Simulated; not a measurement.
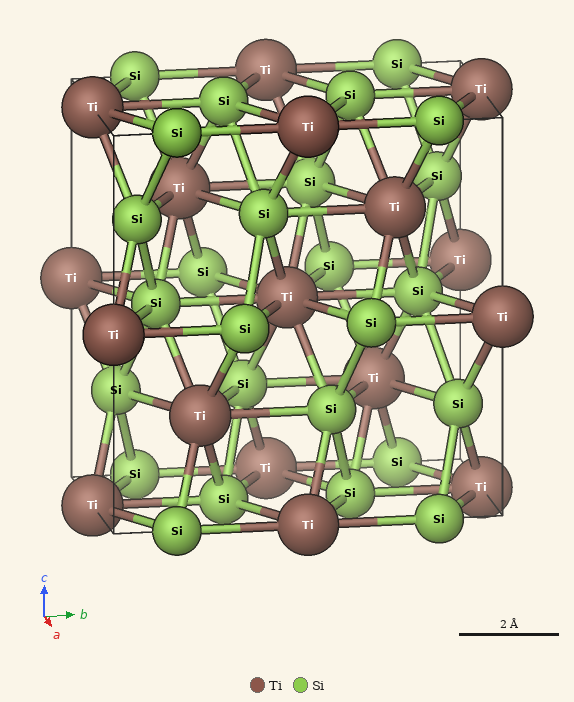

**Figure 1.** The starting structure (ball-and-stick view of the cell 4 times as large as that of the calculation, set on its symmetry axes, seen slightly off an axis).

## TiSi$_{2}$: geometry relaxation

The run: geometry relaxation of TiSi$_{2}$ (Fddd, 6 atoms in the cell). Method and program: DFT r2SCAN, scalar-relativistic, plane waves, PAW, no spin polarisation.

The structure derives from an entry of the Crystallography Open Database. It belongs to a series of runs on one base structure; here: volume × 0.94, shape and atoms relaxed.

The input:
```yaml
crystal:
  lattice:
    - [0.0, 4.0236568911, 4.1816395508]
    - [2.3405153624, 0.0, 4.1816395508]
    - [2.3405153624, 4.0236568911, 0.0]
  atoms:
    - { symbol: Ti, position: [0.75, 0.75, 0.75] }
    - { symbol: Ti, position: [0.5, 0.5, 0.5] }
    - { symbol: Si, position: [0.0871068452, 0.4128931548, 0.0871068452] }
    - { symbol: Si, position: [0.4128931548, 0.0871068452, 0.4128931548] }
    - { symbol: Si, position: [0.1628931548, 0.8371068452, 0.1628931548] }
    - { symbol: Si, position: [0.8371068452, 0.1628931548, 0.8371068452] }
basis:
  ecutwfc: 500
kpoints:
  mp_grid: { grid: [10, 10, 10] }
hamiltonian:
  xc: r2scan
scf:
  occupations: { method: gaussian, width: 0.1 }
output:
  forces: true
  stress: true
  eigenvalues: true
  write_density: true
  write_potential: true
  elf: true
  volumetric_format: npy
relax:
  adjacent_minimum: "off"
  f_tol: 0.01
  max_steps: 30
  cell: { stress_tol: 0.1, fix: [volume] }
```

Run on 2 threads of Arm Neoverse V1, 24 GiB of memory available, shared host.

Run as:
```bash
dft run input.yaml --threads 2 --pin off --max-ram 5120MiB --backend cpu --events-out ev --progress --plain --runs-dir out
```

What the program printed:
```
Engine: dft, aarch64-unknown-linux-gnu
Pseudopotentials: kind: paw
Pseudopotential: Ti, paw, valence charge 12, recommended cutoff 500 eV (meta_gga), Ti.paw
Pseudopotential: Si, paw, valence charge 4, recommended cutoff 500 eV (meta_gga), Si.paw
Functional definition: r2SCAN
  parameter k0 = 0.174
  parameter k1 = 0.065
  parameter a1 = 4.9479
  exchange = r2scan_x(k0 = k0, k1 = k1, a1 = a1)
  correlation = r2scan_c
Crystal: 6 atoms, lattice volume = 78.761 Å³
Basis set: ecut = 500 eV, 2017 PW (Γ), exchange–correlation on 180×144×144 points (64 copies of the dense FFT grid, shifted against one another)
Bands: 26, of which v1, the nominal top of the filled ones, is band 20 counted from 1 (19 counted from 0)
Symmetry: 8 space group operations
Space group: Fddd (ITA 70), of the structure as read, at distance tolerance 4.3e-5 Å
k-points: 171 of 1000
Non-local potential: Ti, projectors of the file, l = 0: 3, l = 1: 2, l = 2: 3, l = 3: 1
Non-local potential: Si, projectors of the file, l = 0: 2, l = 1: 2, l = 2: 2
PAW form: soft (Blöchl's): semilocal exchange-correlation on the pseudo side does not see the compensation charge
PAW frozen core: Ti, regenerated for the run's functional (the file was generated under x = pbe(κ = 0.804, μ = 0.2195149727645171), c = pbe(β = 0.06672455060314922))
PAW frozen core: Si, regenerated for the run's functional (the file was generated under x = pbe(κ = 0.804, μ = 0.2195149727645171), c = pbe(β = 0.06672455060314922))
PAW one-centre angular grid: Ti, 590 points (default); XC on 160 Gauss nodes
PAW one-centre angular grid: Si, 302 points (default); XC on 160 Gauss nodes
Initial density: superposition of atomic densities (neutral atoms: chi_scale 0, normalization atom), corrected by the library's trained network
Initial wavefunctions: pseudopotential atomic-orbital guess
Functional: x = r2scan, c = r2scan; τ floored in thin density (d = 2e-4 eV/Å³)
SCF iter   1: F=—  HF=-7567.900633 eV  |F-HF|=—  |Δ(HF+E_count)|=         —  Δρ=9.11e-3  dr2=5.13e-2  dr2_τ=6.76e-2  ethr=1.77e-3  ⟨swp⟩=6.2  Hψ=22561  notcnv=0  defer=4
preconditioner: auto → Kerker (q_TF=auto, 2.437 Å⁻¹)  [metal: Δε(μ)=0.019 eV  Ē_g=7.209 eV  σ=0.100 eV  W_gap=0.11  n_scr=16 (ndim 8)  ℏωp=20.5 eV  f_vac=0.000  D(μ)=1.94/eV (n_scr^D=12)]
SCF iter   2: F=—  HF=-7568.031220 eV  |F-HF|=—  |Δ(HF+E_count)|=   1.31e-1  Δρ=4.25e-3  dr2=1.37e-2  dr2_τ=6.70e-4  ethr=1.28e-4  ⟨swp⟩=2.0  Hψ=10013  notcnv=0  defer=237
SCF iter   3: F=—  HF=-7568.030987 eV  |F-HF|=—  |Δ(HF+E_count)|=   2.33e-4  Δρ=2.26e-3  dr2=3.88e-3  dr2_τ=6.00e-5  ethr=3.41e-5  ⟨swp⟩=1.0  Hψ=4209  notcnv=0  defer=237
SCF iter   4: F=—  HF=-7568.030548 eV  |F-HF|=—  |Δ(HF+E_count)|=   4.39e-4  Δρ=1.98e-4  dr2=2.49e-5  dr2_τ=7.48e-7  ethr=9.70e-6  ⟨swp⟩=2.0  Hψ=6207  notcnv=0  defer=237
SCF iter   5: F=—  HF=-7568.030561 eV  |F-HF|=—  |Δ(HF+E_count)|=   1.31e-5  Δρ=3.36e-5  dr2=5.85e-7  dr2_τ=4.68e-8  ethr=6.23e-8  ⟨swp⟩=2.2  Hψ=6736  notcnv=0  defer=237
SCF iter   6: F=-7568.030561 eV  HF=-7568.030561 eV  |F-HF|=1.57e-8  |Δ(HF+E_count)|=   3.85e-7  Δρ=8.42e-6  dr2=4.77e-8  dr2_τ=6.45e-10  ethr=2.50e-10  ⟨swp⟩=13.1  Hψ=31214  notcnv=0
SCF 1 converged in 6 iterations: F = -7568.030561 eV  dr2 = 4.77e-8
  greatest PAW one-centre occupation: 1.002 electrons in one spin orbital (limit 2), on the Ti atom at site 1 (counted from 0), in its partial waves of l = 1
relax step   1: F+E_penalty+E_count = -7568.03056113 eV  Δ(F+E_penalty+E_count) = +0.000e0 eV  max|allowed force component| = 2.459e-2 eV/Å  Δτ_max = 0.0000 Å  P = +10.545 GPa  Ω = 78.761 Å³  fix = [volume]  reactions: volume +10.545 GPa  (6 SCF iters, dr2 threshold 1.00e-7 eV, accepted)
Basis set: ecut = 500 eV, 2009 PW (Γ), exchange–correlation on 180×144×144 points (64 copies of the dense FFT grid, shifted against one another)
Initial density: handed on by an earlier stage of this run
Initial wavefunctions: those handed on with the density
iter 1 solved again at ethr=8.77e-7 eV; its pass at ethr=3.10e-3 eV (dr2=3.51e-4 eV) is discarded
SCF iter   1: F=—  HF=-7568.031495 eV  |F-HF|=—  |Δ(HF+E_count)|=         —  Δρ=6.98e-4  dr2=3.64e-4  dr2_τ=3.23e-4  ethr=8.77e-7  ⟨swp⟩=2.0  Hψ=22648  notcnv=0
preconditioner: auto → Kerker (q_TF=auto, 2.437 Å⁻¹)  [metal: Δε(μ)=0.012 eV  Ē_g=7.146 eV  σ=0.100 eV  W_gap=0.07  n_scr=16 (ndim 8)  ℏωp=20.5 eV  f_vac=0.000  D(μ)=1.98/eV (n_scr^D=12)]
SCF iter   2: F=—  HF=-7568.031629 eV  |F-HF|=—  |Δ(HF+E_count)|=   1.34e-4  Δρ=3.37e-4  dr2=9.08e-5  dr2_τ=1.66e-6  ethr=8.77e-7  ⟨swp⟩=2.9  Hψ=7858  notcnv=0
SCF iter   3: F=—  HF=-7568.031613 eV  |F-HF|=—  |Δ(HF+E_count)|=   1.61e-5  Δρ=1.06e-4  dr2=9.70e-6  dr2_τ=4.32e-7  ethr=2.27e-7  ⟨swp⟩=1.8  Hψ=6213  notcnv=0
SCF iter   4: F=—  HF=-7568.031613 eV  |F-HF|=—  |Δ(HF+E_count)|=   5.86e-7  Δρ=3.30e-5  dr2=9.12e-7  dr2_τ=5.89e-8  ethr=2.43e-8  ⟨swp⟩=2.7  Hψ=6948  notcnv=0
SCF iter   5: F=-7568.031613 eV  HF=-7568.031613 eV  |F-HF|=2.05e-8  |Δ(HF+E_count)|=   4.11e-8  Δρ=1.04e-5  dr2=4.64e-8  dr2_τ=4.52e-9  ethr=1.50e-9  ⟨swp⟩=9.2  Hψ=29740  notcnv=0
SCF 2 converged in 5 iterations: F = -7568.031613 eV  dr2 = 4.64e-8
relax step   2: F+E_penalty+E_count = -7568.03161257 eV  Δ(F+E_penalty+E_count) = -1.051e-3 eV  max|allowed force component| = 5.218e-3 eV/Å  Δτ_max = 0.0018 Å  P = +10.371 GPa  Ω = 78.761 Å³  energy of the carried Pulay correction = +5.705e-18 eV  fix = [volume]  reactions: volume +10.371 GPa  (5 SCF iters, dr2 threshold 6.00e-7 eV, accepted)
iter 1 solved again at ethr=3.38e-8 eV; its pass at ethr=3.10e-3 eV (dr2=1.35e-5 eV) is discarded
SCF iter   1: F=—  HF=-7568.031687 eV  |F-HF|=—  |Δ(HF+E_count)|=         —  Δρ=1.39e-4  dr2=1.38e-5  dr2_τ=1.91e-5  ethr=3.38e-8  ⟨swp⟩=2.0  Hψ=21983  notcnv=0
preconditioner: auto → Kerker (q_TF=auto, 2.437 Å⁻¹)  [metal: Δε(μ)=0.022 eV  Ē_g=7.149 eV  σ=0.100 eV  W_gap=0.12  n_scr=16 (ndim 8)  ℏωp=20.5 eV  f_vac=0.000  D(μ)=1.97/eV (n_scr^D=12)]
SCF iter   2: F=—  HF=-7568.031699 eV  |F-HF|=—  |Δ(HF+E_count)|=   1.25e-5  Δρ=6.49e-5  dr2=3.27e-6  dr2_τ=6.83e-8  ethr=3.38e-8  ⟨swp⟩=2.2  Hψ=7349  notcnv=0
SCF iter   3: F=—  HF=-7568.031699 eV  |F-HF|=—  |Δ(HF+E_count)|=   6.46e-7  Δρ=2.16e-5  dr2=4.03e-7  dr2_τ=1.62e-8  ethr=8.17e-9  ⟨swp⟩=1.8  Hψ=6034  notcnv=0
SCF iter   4: F=-7568.031698 eV  HF=-7568.031698 eV  |F-HF|=1.19e-8  |Δ(HF+E_count)|=   5.45e-8  Δρ=6.97e-6  dr2=3.89e-8  dr2_τ=3.16e-9  ethr=5.98e-10  ⟨swp⟩=9.1  Hψ=28841  notcnv=0
SCF 3 converged in 4 iterations: F = -7568.031698 eV  dr2 = 3.89e-8
relax step   3: F+E_penalty+E_count = -7568.03169845 eV  Δ(F+E_penalty+E_count) = -8.588e-5 eV  max|allowed force component| = 3.590e-3 eV/Å  Δτ_max = 0.0002 Å  P = +10.398 GPa  Ω = 78.761 Å³  energy of the carried Pulay correction = +5.705e-18 eV  fix = [volume]  reactions: volume +10.398 GPa  (4 SCF iters, dr2 threshold 2.39e-7 eV, accepted)
Initial wavefunctions: pseudopotential atomic-orbital guess (no wavefunctions were taken with the density)
iter 1 solved again at ethr=5.28e-8 eV; its pass at ethr=3.10e-3 eV (dr2=2.11e-5 eV) is discarded
SCF iter   1: F=—  HF=-7568.031700 eV  |F-HF|=—  |Δ(HF+E_count)|=         —  Δρ=1.74e-5  dr2=4.37e-8  dr2_τ=2.42e-8  ethr=5.28e-8  ⟨swp⟩=3.0  Hψ=33003  notcnv=0
preconditioner: auto → Kerker (q_TF=auto, 2.437 Å⁻¹)  [metal: Δε(μ)=0.023 eV  Ē_g=7.149 eV  σ=0.100 eV  W_gap=0.13  n_scr=16 (ndim 8)  ℏωp=20.5 eV  f_vac=0.000  D(μ)=1.97/eV (n_scr^D=12)]
SCF iter   2: F=—  HF=-7568.031699 eV  |F-HF|=—  |Δ(HF+E_count)|=   5.16e-7  Δρ=8.84e-6  dr2=1.12e-8  dr2_τ=6.68e-9  ethr=1.09e-10  ⟨swp⟩=2.0  Hψ=6325  notcnv=0
SCF iter   3: F=—  HF=-7568.031700 eV  |F-HF|=—  |Δ(HF+E_count)|=   1.99e-7  Δρ=2.95e-6  dr2=2.82e-9  dr2_τ=6.40e-10  ethr=2.79e-11  ⟨swp⟩=2.1  Hψ=6424  notcnv=0
SCF iter   4: F=-7568.031700 eV  HF=-7568.031700 eV  |F-HF|=1.59e-9  |Δ(HF+E_count)|=   1.61e-8  Δρ=7.37e-7  dr2=5.22e-11  dr2_τ=4.34e-11  ethr=1.00e-12  ⟨swp⟩=5.2  Hψ=24069  notcnv=0
SCF 4 converged in 4 iterations: F = -7568.031700 eV  dr2 = 5.22e-11
relax step   4: F+E_penalty+E_count = -7568.03169966 eV  Δ(F+E_penalty+E_count) = -1.208e-6 eV  max|allowed force component| = 3.619e-3 eV/Å  Δτ_max = 0.0000 Å  P = +10.398 GPa  Ω = 78.761 Å³  fix = [volume]  reactions: volume +10.398 GPa  stress off target by 4.18e-2 GPa on what of the cell is left free  SCF on the basis re-selected at this cell (its energy is not comparable with the rows above)  (4 SCF iters)
```

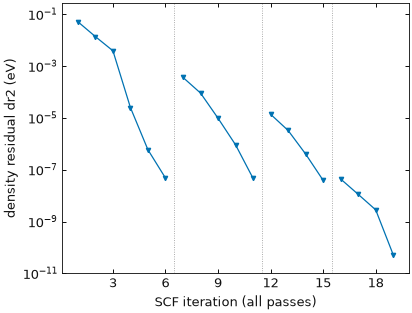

**Figure 2.** Convergence of the self-consistent field: density residual dr2 against the SCF iteration. The dotted lines part the SCF passes of the relaxation: geometry steps, rejected trials and re-solves on a re-selected basis. The passes take 6, 5, 4 and 4 iterations.

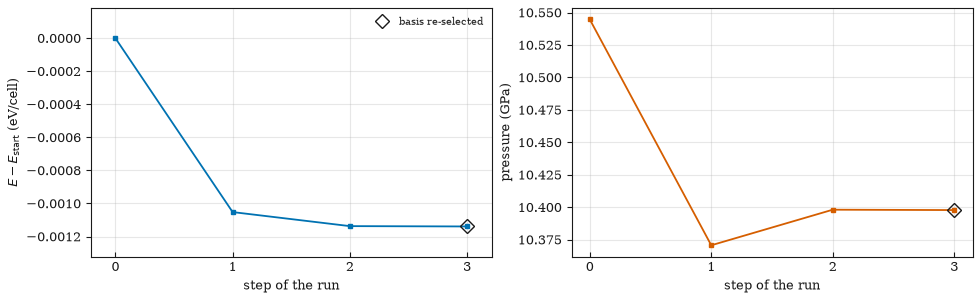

**Figure 3.** Progress of the relaxation, step by step (the first geometry is step 0 here and step 1 in the log). The energy falls by 1.1 meV per cell of the calculation in 2 geometry steps. The largest force component goes from 0.025 to 0.0036 eV/Å. Pressure: 10.54 GPa at the start and 10.40 GPa at the end. The atoms keep their places relative to the cell (all moves are under 0.005 Å). Among the contacts that change: Ti1–Si3 2.713 → 2.705 Å, Si3–Si5 2.472 → 2.477 Å. The space group stays Fddd (No. 70). A last SCF at the same geometry on a re-selected plane-wave basis shifts the energy by next to nothing (0.0 meV per cell of the calculation). (Atoms are counted from 1 in the order of the input.)

```
basis re-selected at this cell: Δ(F+E_penalty+E_count) = -1.208e-6 eV, ΔP = -0.000 GPa vs the last step (what re-selecting the basis moved, of the pressure what is left beyond the Pulay correction that the steps carried, after the strain that the cell walked since its last selection, with what the two solves' SCF thresholds leave and, on support functions, any second-order correction that the steps lacked; it is no measure of the basis error at this ecutwfc). This SCF's stress stands 4.18e-2 GPa from its target on what of the cell is left free (relax.cell.stress_tol is 1.00e-1 GPa) and its largest allowed force component is 3.62e-3 eV/Å (relax.f_tol is 1.00e-2 eV/Å): within both
SCF converged after 4 iterations
Free energy (F): -7568.031700 eV
Harris-Foulkes:  -7568.031700 eV  (|F-HF|=1.59e-9)
Internal energy: -7568.021838 eV  (E = F + TS)
E sigma→0 (E₀):  -7568.026769 eV
Entropy (-TS):   -0.009862 eV (-1.644 meV/atom)
Fermi energy:    13.615748 eV
--- Per-component energies (eV) ---
  E_band       = -207.282057
  E_kinetic    = 730.256874
  E_local      = -1947.273867  (includes V_loc(G=0)·N_el)
  E_nonlocal   = 112.746512
  E_hartree    = 862.071093
  E_xc         = -403.037980
  E_vxc        = -481.978028  (∫ρ·V_xc dr)
  E_paw        = -4192.620788  (= ΣΔE_a)
  E_vpaw       = -372.400267  (= ΣTr[D̂ρ^β])
  E_aug_tail   = 0.000185  (compensation charges beyond the density's cutoff)
  E_vtau       = 27.224339  (kinetic-family band-sum trace: ∫τ·v_τ [+ j·A + Jᵃ·Aᵃ] dr)
  E_ewald      = -2729.351221
  E_core_change = -0.812646  (= ΣΔE_core)
  E_smearing   = -0.009862  (= −TS)
  E_closure    = -0.000000  (closes the sum)
  Σ components = -7568.031700   (vs F -7568.031700, Δ=0.00e0)
--- Forces (eV/Å), atoms counted from 1 ---
  atom   1  Ti     0.00000000     0.00000000     0.00000000
  atom   2  Ti    -0.00000000    -0.00000000     0.00000000
  atom   3  Si     0.00000000    -0.00361857     0.00000000
  atom   4  Si     0.00000000     0.00361857    -0.00000000
  atom   5  Si     0.00000000     0.00361857     0.00000000
  atom   6  Si     0.00000000    -0.00361857    -0.00000000
  max |Σ_I F_I| component: 1.39e-17 eV/Å
--- Stress (GPa, compression-positive) ---
       10.439551      -0.000000      -0.000000
       -0.000000      10.389580       0.000000
       -0.000000       0.000000      10.364231
  P = ⅓ Tr σ = 10.3978 GPa (103.978 kbar)
--- Band table (eV; the first three rows and the last of 171) ---
  k-point 0: bands = ["-44.8123", "-44.7719", "-20.2030", "-20.1594", "-20.0792", "-20.0608", "-20.0333", "-20.0112", "-0.1888", "6.3590", "7.5152", "7.7456", "7.9443", "9.3267", "9.7601", "10.7169", "11.0264", "11.3300", "11.5946", "12.0257", "12.5579", "16.0285", "17.2241", "17.4531", "17.6052", "17.7131"]
  k-point 1: bands = ["-44.8115", "-44.7726", "-20.2022", "-20.1596", "-20.0824", "-20.0608", "-20.0327", "-20.0116", "-0.0703", "6.1824", "6.9392", "7.5854", "8.3502", "9.5097", "9.7602", "10.6938", "10.9910", "11.2840", "12.0190", "12.0727", "12.5343", "15.9022", "17.2018", "17.2619", "17.4782", "17.6623"]
  k-point 2: bands = ["-44.8093", "-44.7746", "-20.2007", "-20.1595", "-20.0914", "-20.0601", "-20.0319", "-20.0119", "0.2781", "5.7526", "6.0368", "7.5748", "8.3450", "9.3445", "10.2951", "10.3357", "11.4777", "11.6138", "12.2682", "12.3174", "12.8085", "15.5506", "16.8436", "16.9415", "17.1203", "17.2131"]
  k-point 170: bands = ["-44.7918", "-44.7918", "-20.1358", "-20.1358", "-20.1253", "-20.1253", "-20.0205", "-20.0205", "1.9401", "1.9401", "8.0536", "8.0536", "8.5453", "8.5453", "10.2913", "10.2913", "11.8447", "11.8447", "12.4486", "12.4486", "14.4313", "14.4313", "17.2851", "17.2851", "17.5638", "17.5638"]
--- Relaxed structure (3 steps of the walk, 3 accepted, 1 SCFs on fresh bases) ---
  F+E_penalty+E_count = -7568.03169966 eV   max|allowed force component| = 3.619e-3 eV/Å   (the final SCF, on the basis selected at the relaxed cell)
  cell:  # Å, volume = 78.7606 Å³
    - [-2.7117501691547718e-34, 4.015389070215847, 4.191335235820637]
    - [2.3399091728355397, -1.1076903649227536e-34, 4.191335235820637]
    - [2.3399091728355397, 4.015389070215847, 4.519583615257953e-35]
  atoms:
    - { symbol: Ti, position: [0.7499999999999999, 0.7499999999999999, 0.7500000000000003] }
    - { symbol: Ti, position: [0.5, 0.5, 0.5] }
    - { symbol: Si, position: [0.0868624058886415, 0.41313759411135853, 0.08686240588864147] }
    - { symbol: Si, position: [0.4131375941113585, 0.08686240588864153, 0.4131375941113584] }
    - { symbol: Si, position: [0.16313759411135853, 0.8368624058886415, 0.16313759411135853] }
    - { symbol: Si, position: [0.8368624058886415, 0.16313759411135853, 0.8368624058886414] }
```

Trajectory as extended XYZ (Å, eV, eV/Å), 4 frames, from step=1 to step=4:
```
6
Lattice="0.0000 4.0237 4.1816 2.3405 0.0000 4.1816 2.3405 4.0237 0.0000" Properties=species:S:1:pos:R:3:forces:R:3 step=1 energy=-7568.03056 pressure_GPa=10.54
Ti    3.5108    6.0355    6.2725    0.0000   0.0000   0.0000
Ti    2.3405    4.0237    4.1816    0.0000   0.0000   0.0000
Si    1.1703    0.7010    2.0908    0.0000  -0.0246   0.0000
Si    1.1703    3.3227    2.0908    0.0000   0.0246   0.0000
Si    2.3405    1.3109    4.1816    0.0000   0.0246   0.0000
Si    2.3405    6.7365    4.1816    0.0000  -0.0246   0.0000
6
Lattice="0.0000 4.0123 4.1924 2.3411 0.0000 4.1924 2.3411 4.0123 0.0000" Properties=species:S:1:pos:R:3:forces:R:3 step=2 energy=-7568.03161 pressure_GPa=10.37
Ti    3.5117    6.0184    6.2887    0.0000   0.0000   0.0000
Ti    2.3411    4.0123    4.1924    0.0000   0.0000   0.0000
Si    1.1706    0.6972    2.0962    0.0000  -0.0052   0.0000
Si    1.1706    3.3150    2.0962    0.0000   0.0052   0.0000
Si    2.3411    1.3089    4.1924    0.0000   0.0052   0.0000
Si    2.3411    6.7156    4.1924    0.0000  -0.0052   0.0000
6
Lattice="0.0000 4.0154 4.1913 2.3399 0.0000 4.1913 2.3399 4.0154 0.0000" Properties=species:S:1:pos:R:3:forces:R:3 step=3 energy=-7568.03170 pressure_GPa=10.40
Ti    3.5099    6.0231    6.2870    0.0000   0.0000   0.0000
Ti    2.3399    4.0154    4.1913    0.0000   0.0000   0.0000
Si    1.1700    0.6976    2.0957    0.0000  -0.0036   0.0000
Si    1.1700    3.3178    2.0957    0.0000   0.0036   0.0000
Si    2.3399    1.3101    4.1913    0.0000   0.0036   0.0000
Si    2.3399    6.7207    4.1913    0.0000  -0.0036   0.0000
6
Lattice="0.0000 4.0154 4.1913 2.3399 0.0000 4.1913 2.3399 4.0154 0.0000" Properties=species:S:1:pos:R:3:forces:R:3 step=4 energy=-7568.03170 pressure_GPa=10.40
Ti    3.5099    6.0231    6.2870    0.0000   0.0000   0.0000
Ti    2.3399    4.0154    4.1913    0.0000   0.0000   0.0000
Si    1.1700    0.6976    2.0957    0.0000  -0.0036   0.0000
Si    1.1700    3.3178    2.0957    0.0000   0.0036   0.0000
Si    2.3399    1.3101    4.1913    0.0000   0.0036   0.0000
Si    2.3399    6.7207    4.1913    0.0000  -0.0036   0.0000
```

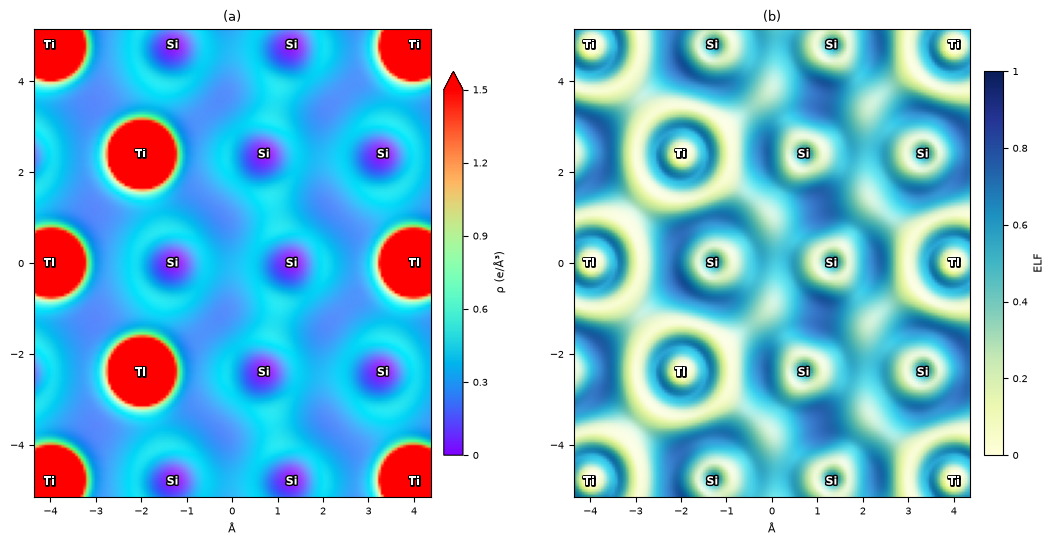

**Figure 4.** (a) valence electron density; (b) ELF on the (101) plane of the conventional cell. The plane passes through Ti and Si nuclei. Si–Si (2.48 Å): ρ is about 0.43 e/Å³ halfway, a local maximum along the line; the ELF peaks at about 0.80 between the atoms, which marks a covalent bond. Ti–Si (2.50 Å): ρ at the midpoint is about 0.35 e/Å³; the ELF is about 0.40 at the midpoint. Ti–Si (2.71 Å): ρ is about 0.27 e/Å³ halfway; the ELF is about 0.40 at the midpoint. Away from the nuclei the density in this plane falls to 0.2 e/Å³ at its lowest. The strong features right at Ti lie inside the PAW spheres (semicore, d or f shells) and say nothing about bonding. The plotted fields are those of the smooth pseudo-waves, so they aren't physical inside the PAW spheres.

Summary:

- outcome: converged
- space group (tolerance 0.01 Å): Fddd (70)
- electrons treated: 40
- free energy: −7568.0317 eV
- Fermi energy: 13.616 eV
- gap on the k-point mesh: none (metallic)
- pressure: 10.40 GPa
- final volume: 78.76 Å³
- largest force (length of the vector) at the end: 0.004 eV/Å
- final cell: a = 5.804 Å, b = 4.800 Å, c = 4.647 Å, α = 75.79°, β = 53.29°, γ = 50.91°
- wall time: 1.9 min (CPU time 3.8 min)
- peak memory: 0.9 GiB

Notes:

The cell is under a pressure of 10.4 GPa at this level, so it is not at its volume of zero pressure.
